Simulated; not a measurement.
## Run report: NaSi₁₆C₁₆ (charge +1), nudged elastic band (part 3 of 3)

Continued. System: NaSi₁₆C₁₆ (defect cell, 33 atoms in the cell, total charge +1). Method: DFT PBE, scalar-relativistic, plane waves, PAW, no spin polarisation; cutoff 420 eV, 2×2×2 k-mesh, Gaussian smearing of 0.02 eV. The structure derives from a Materials Project entry. It belongs to a series of runs on one base structure; here: climbing-image band for the jump of Na by 2.54 A.

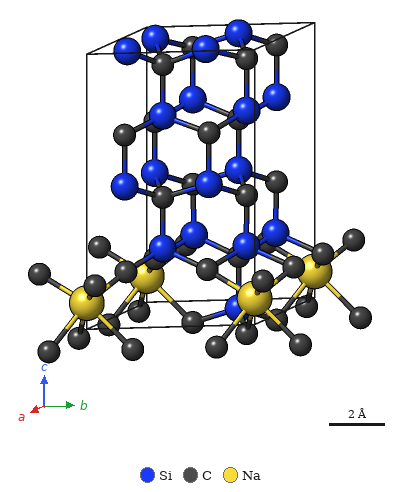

*The input geometry (ball-and-stick view of the cell of the calculation, seen slightly off an axis; bonded neighbours outside the cell are drawn too).*

### The last band as extended XYZ (Å, eV, eV/Å)
```
33
Lattice="6.1839 0.0000 0.0000 -3.0919 5.3554 0.0000 0.0000 0.0000 10.1486" Properties=species:S:1:pos:R:3:forces:R:3 image=0 energy=-15685.03492
Si    0.0000    1.8380    2.5893    0.0000   0.0005  -0.0008
Si    0.0000    1.7886    7.5915    0.0000   0.0004  -0.0002
Si   -1.5002    4.4364    2.5893    0.0004  -0.0003  -0.0008
Si   -1.5430    4.4611    7.5915    0.0004  -0.0002  -0.0003
Si    3.0919    1.7851    2.5888    0.0000   0.0000  -0.0005
Si    3.0919    1.7851    7.4865    0.0000   0.0000   0.0000
Si    1.5002    4.4364    2.5893   -0.0004  -0.0003  -0.0008
Si    1.5430    4.4611    7.5915   -0.0005  -0.0002  -0.0003
Si    1.5422    0.8904    5.0722   -0.0002  -0.0002   0.0001
Si    1.6466    0.9507   10.0491   -0.0001  -0.0001   0.0003
Si    0.0000    3.5703    5.0968    0.0000   0.0001   0.0000
Si    0.0000    3.5703   10.1427    0.0000   0.0000   0.0010
Si    4.6416    0.8904    5.0722    0.0002  -0.0002   0.0001
Si    4.5373    0.9507   10.0491    0.0001  -0.0001   0.0003
Si    3.0919    3.5746    5.0722    0.0000   0.0003   0.0001
Si    3.0919    3.4541   10.0492    0.0000   0.0002   0.0002
C     0.0000    1.7911    4.4617    0.0000  -0.0001   0.0001
C     0.0000    1.7845    9.5100    0.0000  -0.0001   0.0003
C    -1.5408    4.4598    4.4617   -0.0001   0.0000   0.0001
C    -1.5465    4.4631    9.5100   -0.0002   0.0001   0.0003
C     3.0919    1.7851    4.4762    0.0000   0.0000  -0.0004
C     3.0919    1.7851    9.3765    0.0000   0.0000   0.0011
C     1.5408    4.4598    4.4617    0.0001   0.0000   0.0001
C     1.5465    4.4631    9.5100    0.0001   0.0001   0.0003
C     1.5938    0.9202    1.9185    0.0005   0.0002   0.0001
C     1.5360    0.8868    6.9684   -0.0002  -0.0001  -0.0001
C     0.0000    3.5703    1.9054    0.0000   0.0000  -0.0004
C     0.0000    3.5703    6.9869    0.0000   0.0000   0.0009
C     4.5901    0.9202    1.9185   -0.0004   0.0002   0.0001
C     4.6479    0.8868    6.9684    0.0002  -0.0001  -0.0001
C     3.0919    3.5150    1.9185    0.0000  -0.0004   0.0001
C     3.0919    3.5818    6.9684    0.0000   0.0001  -0.0001
Na    0.0000    0.0000    0.9654    0.0000   0.0001  -0.0013
33
Lattice="6.1839 0.0000 0.0000 -3.0919 5.3554 0.0000 0.0000 0.0000 10.1486" Properties=species:S:1:pos:R:3:forces:R:3 image=1 energy=-15684.00683
Si    0.0000    1.8100    2.5592    0.0000   0.0766   0.0206
Si    0.0000    1.8033    7.5990    0.0000  -0.0743  -0.0635
Si   -1.5244    4.4504    2.5592    0.0663  -0.0383   0.0206
Si   -1.5302    4.4537    7.5990   -0.0644   0.0372  -0.0635
Si    3.0919    1.7851    2.5994    0.0000   0.0000  -0.1541
Si    3.0919    1.7851    7.4787    0.0000   0.0000  -0.1257
Si    1.5244    4.4504    2.5592   -0.0663  -0.0383   0.0206
Si    1.5302    4.4537    7.5990    0.0644   0.0372  -0.0635
Si    1.5358    0.8867    5.0796    0.0259   0.0149  -0.0658
Si    1.7008    0.9819   10.0962   -0.2997  -0.1730  -0.6232
Si    0.0000    3.5703    5.0644    0.0000   0.0000   0.0215
Si    0.0000    3.5703   10.1615    0.0000   0.0000  -0.1677
Si    4.6480    0.8867    5.0796   -0.0259   0.0149  -0.0658
Si    4.4831    0.9819   10.0962    0.2997  -0.1730  -0.6232
Si    3.0919    3.5820    5.0796    0.0000  -0.0299  -0.0658
Si    3.0919    3.3915   10.0962    0.0000   0.3461  -0.6232
C     0.0000    1.7815    4.4441    0.0000   0.0138  -0.0309
C     0.0000    1.8255    9.5073    0.0000  -0.4165  -0.0384
C    -1.5491    4.4647    4.4441    0.0119  -0.0069  -0.0309
C    -1.5110    4.4426    9.5073   -0.3607   0.2082  -0.0384
C     3.0919    1.7851    4.4834    0.0000   0.0000  -0.0904
C     3.0919    1.7851    9.3664    0.0000   0.0000  -0.2054
C     1.5491    4.4647    4.4441   -0.0119  -0.0069  -0.0309
C     1.5110    4.4426    9.5073    0.3607   0.2082  -0.0384
C     1.5733    0.9083    1.9002    0.0755   0.0436  -0.1477
C     1.5341    0.8857    6.9816    0.0002   0.0001  -0.1072
C     0.0000    3.5703    1.9187    0.0000   0.0000  -0.1134
C     0.0000    3.5703    6.9533    0.0000   0.0000   0.0580
C     4.6106    0.9083    1.9002   -0.0755   0.0436  -0.1477
C     4.6498    0.8857    6.9816   -0.0002   0.0001  -0.1072
C     3.0919    3.5387    1.9002    0.0000  -0.0872  -0.1477
C     3.0919    3.5840    6.9816    0.0000  -0.0002  -0.1072
Na    0.0000    0.0000    0.5569    0.0000   0.0000   3.9459
33
Lattice="6.1839 0.0000 0.0000 -3.0919 5.3554 0.0000 0.0000 0.0000 10.1486" Properties=species:S:1:pos:R:3:forces:R:3 image=2 energy=-15681.91071
Si    0.0000    1.8020    2.5450    0.0000   0.0324  -0.0143
Si    0.0000    1.8109    7.5930    0.0000  -0.0711  -0.0300
Si   -1.5314    4.4544    2.5450    0.0281  -0.0162  -0.0143
Si   -1.5237    4.4499    7.5930   -0.0616   0.0356  -0.0300
Si    3.0919    1.7851    2.6038    0.0000   0.0000  -0.1134
Si    3.0919    1.7851    7.4808    0.0000   0.0000  -0.1564
Si    1.5314    4.4544    2.5450   -0.0281  -0.0162  -0.0143
Si    1.5237    4.4499    7.5930    0.0616   0.0356  -0.0300
Si    1.5342    0.8858    5.0745    0.0155   0.0089  -0.0253
Si    1.7309    0.9993   10.1492   -0.0266  -0.0154  -0.5327
Si    0.0000    3.5703    5.0497    0.0000   0.0000   0.0153
Si    0.0000    3.5703   10.1656    0.0000   0.0000  -0.1838
Si    4.6497    0.8858    5.0745   -0.0155   0.0089  -0.0253
Si    4.4530    0.9993   10.1492    0.0266  -0.0154  -0.5327
Si    3.0919    3.5838    5.0745    0.0000  -0.0178  -0.0253
Si    3.0919    3.3567   10.1492    0.0000   0.0307  -0.5327
C     0.0000    1.7799    4.4339    0.0000  -0.0005  -0.0457
C     0.0000    1.8683    9.4990    0.0000  -0.3281  -0.1453
C    -1.5505    4.4655    4.4339   -0.0004   0.0003  -0.0457
C    -1.4740    4.4213    9.4990   -0.2841   0.1640  -0.1453
C     3.0919    1.7851    4.4803    0.0000   0.0000  -0.0856
C     3.0919    1.7851    9.3723    0.0000   0.0000  -0.2728
C     1.5505    4.4655    4.4339    0.0004   0.0003  -0.0457
C     1.4740    4.4213    9.4990    0.2841   0.1640  -0.1453
C     1.5656    0.9039    1.9023    0.0038   0.0022  -0.2063
C     1.5342    0.8858    6.9796    0.0053   0.0030  -0.0800
C     0.0000    3.5703    1.9174    0.0000   0.0000  -0.1055
C     0.0000    3.5703    6.9345    0.0000   0.0000   0.0012
C     4.6182    0.9039    1.9023   -0.0038   0.0022  -0.2063
C     4.6497    0.8858    6.9796   -0.0053   0.0030  -0.0800
C     3.0919    3.5475    1.9023    0.0000  -0.0043  -0.2063
C     3.0919    3.5839    6.9796    0.0000  -0.0061  -0.0800
Na    0.0000    0.0000    0.1280    0.0000   0.0000   4.1399
33
Lattice="6.1839 0.0000 0.0000 -3.0919 5.3554 0.0000 0.0000 0.0000 10.1486" Properties=species:S:1:pos:R:3:forces:R:3 image=3 energy=-15680.83338
Si    0.0000    1.7985    2.5345    0.0000  -0.0045   0.0088
Si    0.0000    1.8181    7.5836    0.0000  -0.0006   0.0057
Si   -1.5344    4.4561    2.5345   -0.0039   0.0023   0.0088
Si   -1.5174    4.4463    7.5836   -0.0005   0.0003   0.0057
Si    3.0919    1.7851    2.6040    0.0000   0.0000   0.0135
Si    3.0919    1.7851    7.4858    0.0000   0.0000   0.0112
Si    1.5344    4.4561    2.5345    0.0039   0.0023   0.0088
Si    1.5174    4.4463    7.5836    0.0005   0.0003   0.0057
Si    1.5336    0.8854    5.0651    0.0090   0.0052   0.0093
Si    1.7323    1.0001   10.1913   -0.0121  -0.0070  -0.0069
Si    0.0000    3.5703    5.0356    0.0000   0.0000   0.0024
Si    0.0000    3.5703   10.1712    0.0000   0.0000   0.0075
Si    4.6503    0.8854    5.0651   -0.0090   0.0052   0.0093
Si    4.4516    1.0001   10.1913    0.0121  -0.0070  -0.0069
Si    3.0919    3.5846    5.0651    0.0000  -0.0104   0.0093
Si    3.0919    3.3551   10.1913    0.0000   0.0139  -0.0069
C     0.0000    1.7798    4.4250    0.0000  -0.0007  -0.0072
C     0.0000    1.9008    9.5017    0.0000  -0.0042  -0.0007
C    -1.5506    4.4655    4.4250   -0.0006   0.0004  -0.0072
C    -1.4458    4.4050    9.5017   -0.0036   0.0021  -0.0007
C     3.0919    1.7851    4.4764    0.0000   0.0000   0.0007
C     3.0919    1.7851    9.3849    0.0000   0.0000  -0.0120
C     1.5506    4.4655    4.4250    0.0006   0.0004  -0.0072
C     1.4458    4.4050    9.5017    0.0036   0.0021  -0.0007
C     1.5654    0.9038    1.9101    0.0001   0.0001  -0.0050
C     1.5338    0.8855    6.9744    0.0022   0.0013  -0.0046
C     0.0000    3.5703    1.9141    0.0000   0.0000  -0.0187
C     0.0000    3.5703    6.9215    0.0000   0.0000  -0.0021
C     4.6184    0.9038    1.9101   -0.0001   0.0001  -0.0050
C     4.6501    0.8855    6.9744   -0.0022   0.0013  -0.0046
C     3.0919    3.5478    1.9101    0.0000  -0.0002  -0.0050
C     3.0919    3.5843    6.9744    0.0000  -0.0026  -0.0046
Na    0.0000    0.0000   -0.3119    0.0000   0.0000  -0.0008
33
Lattice="6.1839 0.0000 0.0000 -3.0919 5.3554 0.0000 0.0000 0.0000 10.1486" Properties=species:S:1:pos:R:3:forces:R:3 image=4 energy=-15681.94658
Si    0.0000    1.7949    2.5255    0.0000  -0.0452   0.0485
Si    0.0000    1.8317    7.5695    0.0000   0.1375  -0.0112
Si   -1.5375    4.4579    2.5255   -0.0392   0.0226   0.0485
Si   -1.5057    4.4396    7.5695    0.1191  -0.0687  -0.0112
Si    3.0919    1.7851    2.5982    0.0000   0.0000   0.0824
Si    3.0919    1.7851    7.4994    0.0000   0.0000   0.2701
Si    1.5375    4.4579    2.5255    0.0392   0.0226   0.0485
Si    1.5057    4.4396    7.5695   -0.1191  -0.0687  -0.0112
Si    1.5338    0.8855    5.0546    0.0119   0.0068   0.0314
Si    1.7023    0.9828   10.2113   -0.3156  -0.1822   0.3219
Si    0.0000    3.5703    5.0181    0.0000   0.0000  -0.0456
Si    0.0000    3.5703   10.1819    0.0000   0.0000   0.2536
Si    4.6501    0.8855    5.0546   -0.0119   0.0068   0.0314
Si    4.4815    0.9828   10.2113    0.3156  -0.1822   0.3219
Si    3.0919    3.5843    5.0546    0.0000  -0.0137   0.0314
Si    3.0919    3.3897   10.2113    0.0000   0.3645   0.3219
C     0.0000    1.7799    4.4187    0.0000   0.0019   0.0595
C     0.0000    1.9037    9.5218    0.0000   0.0273   0.3315
C    -1.5505    4.4655    4.4187    0.0016  -0.0009   0.0595
C    -1.4433    4.4035    9.5218    0.0236  -0.0137   0.3315
C     3.0919    1.7851    4.4730    0.0000   0.0000   0.0998
C     3.0919    1.7851    9.4063    0.0000   0.0000   0.3438
C     1.5505    4.4655    4.4187   -0.0016  -0.0009   0.0595
C     1.4433    4.4035    9.5218   -0.0236  -0.0137   0.3315
C     1.5668    0.9046    1.9166    0.0146   0.0084   0.1943
C     1.5327    0.8849    6.9708   -0.0085  -0.0049   0.0923
C     0.0000    3.5703    1.9146    0.0000   0.0000   0.1146
C     0.0000    3.5703    6.9103    0.0000   0.0000   0.0143
C     4.6170    0.9046    1.9166   -0.0146   0.0084   0.1943
C     4.6512    0.8849    6.9708    0.0085  -0.0049   0.0923
C     3.0919    3.5462    1.9166    0.0000  -0.0168   0.1943
C     3.0919    3.5856    6.9708    0.0000   0.0098   0.0923
Na    0.0000    0.0000   -0.7527    0.0000   0.0000  -4.3381
33
Lattice="6.1839 0.0000 0.0000 -3.0919 5.3554 0.0000 0.0000 0.0000 10.1486" Properties=species:S:1:pos:R:3:forces:R:3 image=5 energy=-15684.07297
Si    0.0000    1.7903    2.5220    0.0000  -0.0525   0.0938
Si    0.0000    1.8582    7.5470    0.0000   0.2486  -0.0864
Si   -1.5415    4.4603    2.5220   -0.0455   0.0263   0.0938
Si   -1.4827    4.4263    7.5470    0.2153  -0.1243  -0.0864
Si    3.0919    1.7851    2.5880    0.0000   0.0000   0.0325
Si    3.0919    1.7851    7.5303    0.0000   0.0000   0.4016
Si    1.5415    4.4603    2.5220    0.0455   0.0263   0.0938
Si    1.4827    4.4263    7.5470   -0.2153  -0.1243  -0.0864
Si    1.5362    0.8869    5.0480    0.0285   0.0164   0.0628
Si    1.6527    0.9542   10.2139   -0.4672  -0.2697   0.1357
Si    0.0000    3.5703    4.9940    0.0000   0.0000  -0.0989
Si    0.0000    3.5703   10.1936    0.0000   0.0000   0.2380
Si    4.6477    0.8869    5.0480   -0.0285   0.0164   0.0628
Si    4.5312    0.9542   10.2139    0.4672  -0.2697   0.1357
Si    3.0919    3.5815    5.0480    0.0000  -0.0329   0.0628
Si    3.0919    3.4471   10.2139    0.0000   0.5394   0.1357
C     0.0000    1.7793    4.4174    0.0000  -0.0037   0.1007
C     0.0000    1.8782    9.5407    0.0000  -0.2400   0.2902
C    -1.5510    4.4657    4.4174   -0.0032   0.0018   0.1007
C    -1.4654    4.4163    9.5407   -0.2078   0.1200   0.2902
C     3.0919    1.7851    4.4689    0.0000   0.0000   0.0838
C     3.0919    1.7851    9.4429    0.0000   0.0000   0.4534
C     1.5510    4.4657    4.4174    0.0032   0.0018   0.1007
C     1.4654    4.4163    9.5407    0.2078   0.1200   0.2902
C     1.5644    0.9032    1.9221   -0.0220  -0.0127   0.1709
C     1.5327    0.8849    6.9702    0.0016   0.0009   0.1109
C     0.0000    3.5703    1.9212    0.0000   0.0000   0.1624
C     0.0000    3.5703    6.8906    0.0000   0.0000  -0.0650
C     4.6195    0.9032    1.9221    0.0220  -0.0127   0.1709
C     4.6512    0.8849    6.9702   -0.0016   0.0009   0.1109
C     3.0919    3.5490    1.9221    0.0000   0.0254   0.1709
C     3.0919    3.5856    6.9702    0.0000  -0.0018   0.1109
Na    0.0000    0.0000   -1.1804    0.0000   0.0000  -3.8439
33
Lattice="6.1839 0.0000 0.0000 -3.0919 5.3554 0.0000 0.0000 0.0000 10.1486" Properties=species:S:1:pos:R:3:forces:R:3 image=6 energy=-15685.03492
Si    0.0000    1.7808    2.5350   -0.0001  -0.0003   0.0001
Si    0.0000    1.9013    7.5120   -0.0001  -0.0002   0.0003
Si   -1.5497    4.4650    2.5350   -0.0003   0.0001   0.0001
Si   -1.4454    4.4047    7.5120   -0.0001   0.0000   0.0003
Si    3.0919    1.7851    2.5597    0.0001   0.0000   0.0000
Si    3.0919    1.7851    7.6056    0.0000   0.0000   0.0010
Si    1.5497    4.4650    2.5350    0.0003   0.0002   0.0001
Si    1.4453    4.4047    7.5120    0.0001   0.0001   0.0002
Si    1.5490    0.8943    5.0544    0.0004   0.0002  -0.0002
Si    1.5917    0.9190   10.2007    0.0004   0.0002  -0.0008
Si    0.0000    3.5703    4.9494    0.0000   0.0000   0.0000
Si    0.0000    3.5703   10.2002    0.0000   0.0000  -0.0005
Si    4.6349    0.8943    5.0544   -0.0004   0.0003  -0.0003
Si    4.5921    0.9190   10.2007   -0.0004   0.0002  -0.0008
Si    3.0919    3.5668    5.0544    0.0001  -0.0005  -0.0003
Si    3.0919    3.5174   10.2007    0.0000  -0.0005  -0.0008
C     0.0000    1.7736    4.4312    0.0000  -0.0002  -0.0001
C     0.0000    1.8404    9.5299    0.0000   0.0004   0.0001
C    -1.5559    4.4686    4.4312   -0.0002   0.0001  -0.0001
C    -1.4981    4.4352    9.5299    0.0004  -0.0003   0.0001
C     3.0919    1.7851    4.4498    0.0000   0.0000   0.0009
C     3.0919    1.7851    9.5168    0.0000   0.0000  -0.0004
C     1.5559    4.4686    4.4312    0.0001   0.0001  -0.0001
C     1.4981    4.4352    9.5299   -0.0003  -0.0002   0.0001
C     1.5512    0.8956    1.9246   -0.0001   0.0000   0.0001
C     1.5455    0.8923    6.9728   -0.0001   0.0000   0.0003
C     0.0000    3.5703    1.9390    0.0000   0.0000  -0.0004
C     0.0000    3.5703    6.8394    0.0000   0.0000   0.0011
C     4.6327    0.8956    1.9246    0.0001  -0.0001   0.0001
C     4.6384    0.8923    6.9728    0.0002  -0.0001   0.0003
C     3.0919    3.5642    1.9246    0.0000   0.0001   0.0001
C     3.0919    3.5709    6.9728    0.0000   0.0002   0.0003
Na    0.0000    0.0000   -1.5717    0.0001   0.0000  -0.0013
```

### Summary

| quantity | value |
| --- | --- |
| outcome | converged |
| highest image above the start | 4.202 eV |
| highest image above the end | 4.202 eV |
| electrons treated | 136 |
| wall time | 2.8 min (CPU time 7.7 min) |
| peak memory | 2.1 GiB |

### Remarks

The order of the saddle point was not checked.

Hardware: 4 threads of Arm Neoverse V1. The host was shared with other jobs. The program was a development build.
